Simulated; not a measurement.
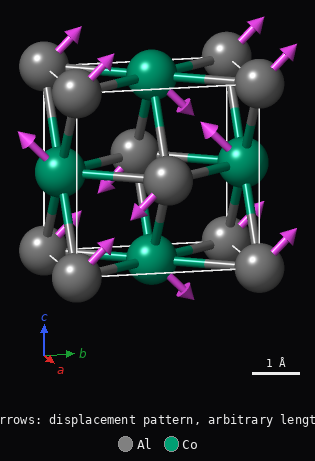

One vibrational mode of solid AlCo at the zone centre of a doubled cell. The pink arrows are the displacements of the atoms (eigenvector over the root of the mass), of arbitrary overall length and sign. The picture is a ball-and-stick view of the cell of the calculation, seen slightly off an axis.

All numbers below come from DFT PBE, scalar-relativistic, plane waves, PAW. Set-up: plane-wave cutoff 420 eV; k-point mesh 22 × 16 × 16; occupations gaussian; smearing width 0.15 eV; no spin polarisation.

Q: What mode is this, and where does it lie in the spectrum?

A: This is a doubly degenerate mode (one member of the set is drawn) at 5.58 THz, the lowest level (the three translations aside). Atoms of one kind move against one another, with no net shift of any sublattice; the kinetic energy is shared as Co 76 %, Al 24 %. It changes sign from one half of the doubled cell to the other: it belongs to the zone boundary, q = (0, 1/2, 1/2) in the reciprocal vectors of the undoubled cell.

Limits of the set-up: an element that often carries a moment was run without spin polarisation.

The PBE phonon run behind this took 5.1 min of wall time on 2 threads of AMD EPYC 7571, with a peak memory of 1.4 GiB. The command was `dft run input.yaml --threads 2 --pin off --max-ram 5120MiB --backend cpu --events-out ev --progress --plain --runs-dir out`. The host was shared, so the time is rough. The program was a development build.
